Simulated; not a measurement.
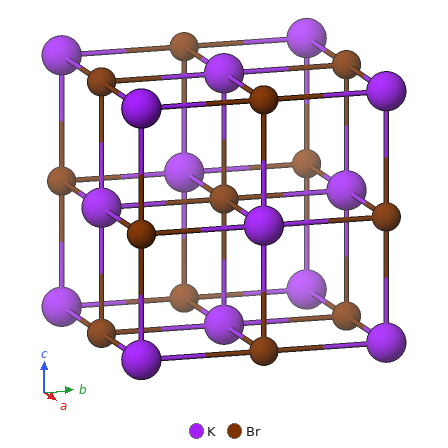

System: KBr, space group Fm-3m (No. 225). The picture shows the conventional cell.

Input file:
```
crystal:
  lattice:
    - [0.0, 3.1014012181, 3.1014012181]
    - [3.1014012181, 0.0, 3.1014012181]
    - [3.1014012181, 3.1014012181, 0.0]
  atoms:
    - { symbol: K, position: [0.0, 0.0, 0.0] }
    - { symbol: Br, position: [0.5, 0.5, 0.5] }
basis:
  ecutwfc: 420
kpoints:
  mp_grid: { grid: [6, 6, 6] }
hamiltonian:
  xc: lda
scf:
  occupations: { method: fixed }
output:
  eigenvalues: true
phonons:
  method: dfpt
  dielectric: true
  rigid_motions: translations
  eigenvectors: true
```

Launched with:
```bash
dft run input.yaml --threads 1 --pin off --max-ram 1228MiB --backend cpu --events-out ev --progress --plain --runs-dir out
```

Computed with an electronic-structure code: optical phonons of an insulator on the approach to the zone centre along x, y and z with the field of polar modes, imaginary frequencies are negative; plane waves with PAW datasets. Level: LDA, no spin polarisation.

wave cutoff 420 eV; k mesh 6×6×6; occupations fixed; pressure 2 GPa.

What does the calculation give for the polar optical modes, transverse and longitudinal, approaching the zone centre along x?

The transverse (TO, twofold) lines lie at 154.4 and the longitudinal (LO) ones at 191.4 cm⁻¹, the same along x, y and z by the cubic symmetry.

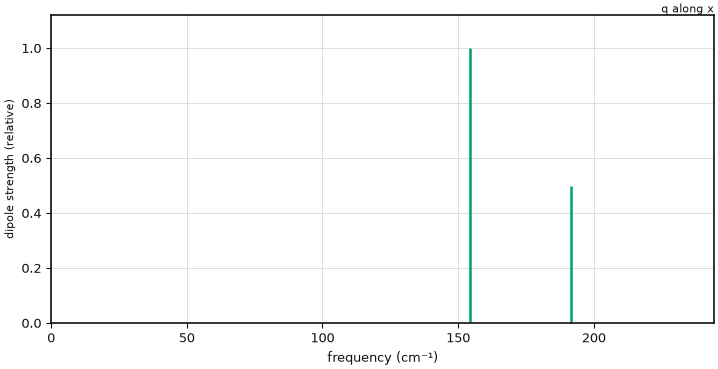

The spectrum is scaled to its strongest line.

Run time: the LDA phonon run behind this took 34 s (wall time) on one thread (processor not recorded). The program was a development build.
